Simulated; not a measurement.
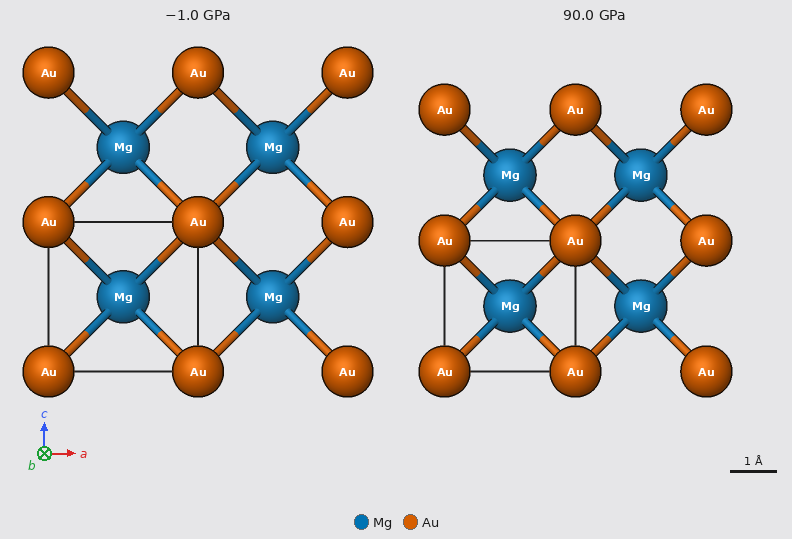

Crystalline MgAu (set up in Pm-3m), relaxed (cell and atoms) at several target pressures. The picture shows the first and the last member. The picture is a ball-and-stick view of the cell of the calculation, repeated 2 × 1 × 2 with one cell outlined, seen along the b axis.

Computed with an electronic-structure code: DFT PBEsol, scalar-relativistic, plane waves, PAW. (plane-wave cutoff 420 eV; k-point mesh 14 × 14 × 14; occupations gaussian; smearing width 0.1 eV; no spin polarisation; cell and atoms relaxed; force threshold 0.008 eV/Å)

```csv
pressure (GPa),volume (Å³/atom),a (Å)
−1.0,17.505,3.271
0.0,17.291,3.258
1.0,17.128,3.248
4.0,16.643,3.217
12.0,15.633,3.150
25.0,?,?
50.0,13.112,2.971
90.0,11.768,2.866
```

Estimate the missing row from the others, and compare with the calculation.

Answer. Murnaghan's form V = V₀(1 + B′P/B₀)^(−1/B′), with V₀ = 17.291 Å³ from the row at zero pressure, fits the other rows with B₀ = 96.7 GPa and B′ = 4.09 (largest miss 0.030 Å³). At 25.0 GPa it gives 17.291 × (1 + 4.09 × 25.0/96.7)^(−1/4.09) = 14.495 Å³ per atom. The calculation gives 14.505 Å³/atom (a = 3.073 Å). The estimate is 0.010 Å³/atom too low. From the first member to the last: Au–Mg 2.833 → 2.482 Å.

The whole series:

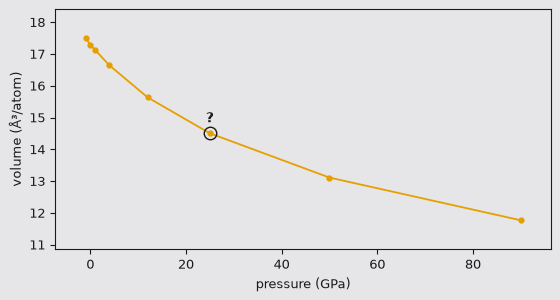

Each member starts from this one structure; whether another phase lies lower wasn't checked.

Timing: 8 of the runs behind this (inputs of 2 atoms) needed 8.8 to 15 s of wall time each (median 14 s), on one thread of Arm Neoverse V1. For example: PBEsol cell relaxation, 14 s. Launch command of the longest: `dft run input.yaml --threads 1 --pin off --max-ram 2560MiB --backend cpu --events-out ev --progress --plain --runs-dir out`. The hosts were shared with other jobs. The program was a development build.
